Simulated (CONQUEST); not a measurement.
Density-of-states run, with input and output: Ta

- system: Ta (2 atoms in the cell)
- method: Kohn-Sham DFT of a periodic cell, PBE, PseudoDojo NC PBE, no spin polarisation (CONQUEST 1.3)

The structure derives from an entry of the Crystallography Open Database. It belongs to a series of runs on one base structure; here: volume scaled by 0.96.

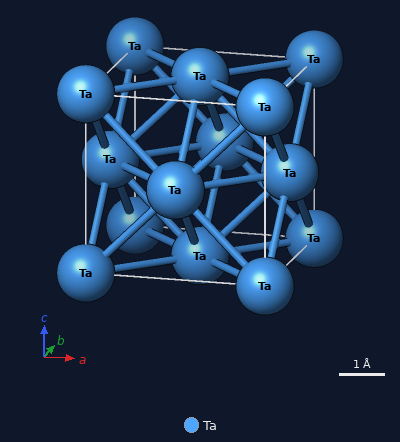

The structure as given in the input (ball-and-stick view of the cell 2 times as large as that of the calculation, set on its symmetry axes, seen slightly off an axis). Near neighbours in the crystal (not all of them lie inside the picture): Ta has 12 Ta at 2.94 Å.

Input file
```
IO.Title Ta
IO.Coordinates coords.dat
IO.FractionalAtomicCoords T
IO.Iprint 2
IO.Iprint_init 1
General.NumberOfSpecies 1
General.PseudopotentialType hamann
AtomMove.TypeOfRun static
AtomMove.FullStress T
Grid.GridCutoff 120
DM.SolutionMethod diagon
Diag.MPMesh T
Diag.GammaCentred T
Diag.MPMeshX 8
Diag.MPMeshY 8
Diag.MPMeshZ 6
Diag.kT 0.00367493
minE.SCTolerance 1e-6
SC.MaxIters 100
IO.AtomChargeOutput T
IO.writeDOS T
IO.write_proj_DOS T
%block ChemicalSpeciesLabel
1 180.950 Ta
%endblock
```

Hardware: 1 thread of AMD EPYC (Zen 5), 16 GiB of memory available, shared host.

Run as:
```bash
Conquest, then PostProcessCQ with the Process lines added to Conquest_input
```

Output
```
Simulation cell dimensions:     5.5627 a0 x     5.5627 a0 x     7.8669 a0

      Atomic coordinates (a0)
         Atom         X         Y         Z  Species
            1    0.0000    0.0000    0.0000        1
            2    2.7814    2.7814    3.9334        1

         Monkhorst-Pack mesh:   8 x   8 x   6 gamma-centred
        This calculation includes non-local pseudopotentials,
         with a maximum core radius of      7.79231071

    Job title: Ta
    Job to be run: static calculation

    Ground state search:
      Support functions represented with PAO basis
      1:1 PAO to SF mapping
      Non-spin-polarised electrons
      Solving for the K matrix using diagonalisation
      Using Fermi-Dirac smearing

    Integration grid size:     32 x   32 x   40

    Integration grid spacing:  0.174 a0 x 0.174 a0 x 0.197 a0

    Number of species:  1
    --------------------------------------------------------
    |   #  mass (au)  Charge (e)  SF Rad (a0)  NSF  Label  |
    --------------------------------------------------------
    |   1    180.950      13.000        8.064   10  Ta     |
    --------------------------------------------------------
          SCF tolerance:                 0.00000100
          SCF iterations:               100

    The functional used will be GGA PBE96

           radial cut-off to be used is taken to be max PAO cut-off radius for this species:    7.792311

           greatest ang. mom. for making density from PAOs:  2
    Minimum blocs/proc is      640. Maximum blocs/proc is      640
    set_atom_dens: In set_atomic_density, electrons :      26.000000000000
 matrix_size & matrix_size_padH =           20          20

    Screened ion int: energy:     -89.538677910681 Ha

    new_SC_potl: Starting.  Tolerance:  0.10000E-05

    PulayMixSC: Starting Pulay mixing, A_up =  0.500 A_dn =  0.500
    PulayMixSC: Spin non-polarised calculation.
          Harris-Foulkes Energy            :      -130.094005464790882 Ha
          GroundState Energy (E-(1/2)TS)   :      -130.095319523997716 Ha
          Free Energy (E-TS)               :      -130.096633583204579 Ha
          DFT Total Energy                 :      -130.093801120996261 Ha
          Total number of electrons        :        25.999999999999069
    PulayMixSC: Pulay iteration     1 residual:              0.10232E-02
          Harris-Foulkes Energy            :      -130.093844967109931 Ha
          GroundState Energy (E-(1/2)TS)   :      -130.095163531225126 Ha
          Free Energy (E-TS)               :      -130.096482095340320 Ha
          DFT Total Energy                 :      -130.093797562891240 Ha
          Total number of electrons        :        26.000018459622215
    PulayMixSC: Pulay iteration     2 residual:              0.50416E-03
          Harris-Foulkes Energy            :      -130.093791104358559 Ha
          GroundState Energy (E-(1/2)TS)   :      -130.095113642942010 Ha
          Free Energy (E-TS)               :      -130.096436181525462 Ha
          DFT Total Energy                 :      -130.093791040156873 Ha
          Total number of electrons        :        26.000035807711800
    PulayMixSC: Pulay iteration     3 residual:              0.78340E-05
          Harris-Foulkes Energy            :      -130.093792030935447 Ha
          GroundState Energy (E-(1/2)TS)   :      -130.095114205435607 Ha
          Free Energy (E-TS)               :      -130.096436379935795 Ha
          DFT Total Energy                 :      -130.093792030687581 Ha
          Total number of electrons        :        26.000035803489379
    PulayMixSC: Pulay iteration     4 residual:              0.85424E-06
    PulayMixSC: Reached SCF tolerance of  0.85424E-06 after      4 iterations
      | Number of electrons      =        26.000036
      |* band energy as 2Tr[K.H] =       -31.410815962053206 Ha
      |  screened ion-ion energy =       -89.538677910680505 Ha
      |  Ha correction           =         0.033749542055155 Ha
      |  XC correction           =        -9.178047172623351 Ha
      | GS Energy as E-(1/2)TS   =      -130.095114205435607 Ha
      | Free Energy as E-TS      =      -130.096436379935795 Ha
      |* Harris-Foulkes energy   =      -130.093792030935447 Ha
      |* DFT total energy        =      -130.093792030687581 Ha
      |  estimated accuracy      =        -0.000000000247866 Ha
    get_E_and_F: Change in energy during last step of electronic optimisation: -0.92658E-06

    BIBLIOGRAPHY: Please consider citing the following references in the conquest.bib file

    CONQUEST:         Bowler2002pt, Miyazaki2004, Nakata2020
    Basis:            Bowler2019
    DM:               Bowler:2006xr
    Pseudopotentials: Hamann2013, Bowler2019
    XC functional:    Perdew1996
```

File coords.dat
```
    5.5627139914     0.0000000000     0.0000000000
    0.0000000000     5.5627139914     0.0000000000
    0.0000000000     0.0000000000     7.8668655702
2
  0.0000000000   0.0000000000   0.0000000000 1 T T T
  0.5000000000   0.5000000000   0.5000000000 1 T T T
```

File PostProcessCQ.log
```
CONQUEST charge density conversion and STM image simulation

D. R. Bowler (UCL) and A. Nakata (NIMS)

  Creating projected density of states (pDOS); also generating DOS

  Calculating density of states (DOS)
    Reading k-points from eigenvalues file, not setting from input file
    Fermi level:     -0.21732 Ha   (=    -5.914 eV)
  Reading bands between   -0.100E+13Ha and    0.100E+13Ha
  Bands     1 to    20 were written out by CONQUEST
  DOS lower limit set by user:     -0.66730 Ha
  DOS upper limit set by user:      0.13270 Ha
  Sigma set by user:     0.003000 Ha
  Dividing DOS into   301 bins of width     0.002747 Ha
 iDOS_low is    8.0000000048000484
  DOS between      -0.679 Ha and Ef integrates to       10.000 electrons
  DOS between      -0.679 Ha and       0.145 Ha integrates to       23.551 electrons

  Calculating projected density of states (DOS)
    Resolving in l
    Producing pDOS for all atoms in cell
  Opening block file: hilbert_make_blk.dat
  Original run on        1 processors
  Results of integrating pDOS between      -0.679 and       0.145 Ha (electrons per atom).
       Atom       Total        l=0        l=1        l=2
          1       5.000      0.950      0.040      4.010
          2       5.000      0.950      0.040      4.010
  Integrated pDOS:      10.000 electrons
```

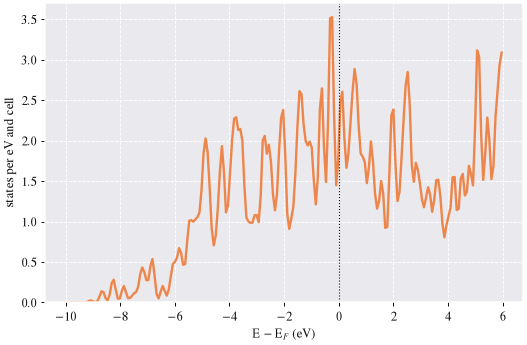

Density of states from the levels on the mesh of the run, whose fine structure reflects that mesh, with energies from the Fermi level of the run. At the top of the window the curve may fall because the computed bands end.

Key numbers

| quantity | value |
| --- | --- |
| outcome | converged |
| space group (tolerance 0.01 Å) | Fm-3m (225) |
| electrons treated | 26 |
| free energy | −3540.1044 eV |
| Fermi energy of the self-consistent step | −5.914 eV |
| gap on the k-point mesh | none (metallic) |
| wall time | 7.7 s |
| peak memory | 0.25 GiB |

Remarks

Points of doubt noted for this run: small atomic basis. Spin–orbit coupling is left out, which matters for Ta.
